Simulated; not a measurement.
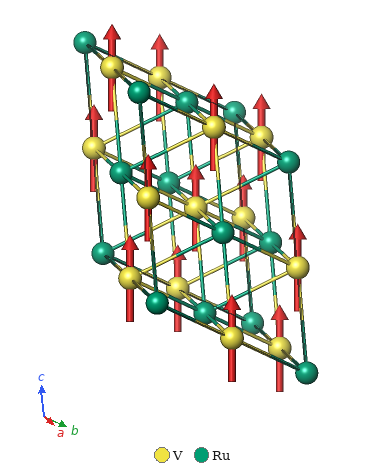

Ball-and-stick model, viewed slightly off an axis. One simulation cell is framed, with atoms on its boundary repeated. Arrows are the site magnetic moments above 0.25 μB; longer means larger, and red and blue are up and down (without spin-orbit coupling the axis itself is arbitrary).

This is the state reached for VRu. Setup: DFT PBE, scalar-relativistic, plane waves, PAW; wavefunction cutoff 420 eV, Brillouin-zone sampling on an 8×8×8 mesh, Gaussian smearing of 0.1 eV, collinear spins.

What order do the moments form, and how large are they?

Ferromagnetic (within this cell). Site moments: 4 V +0.5 μB. The net spin moment of the whole cell is 2.1 μB.

Its origin is a structure as deposited in the Crystallography Open Database, with elements exchanged, so it need not be a known form of the compound. The picture shows the end point of a geometry optimisation with the program, DFT PBE, scalar-relativistic, plane waves, PAW.

The PBE cell relaxation behind this (8 atoms in its input) took 4.3 min of wall time on one thread of Intel Xeon at 2.5 GHz (Skylake/Cascade Lake), with a peak memory of 0.69 GiB. The host was shared with other jobs. The program was a development build.
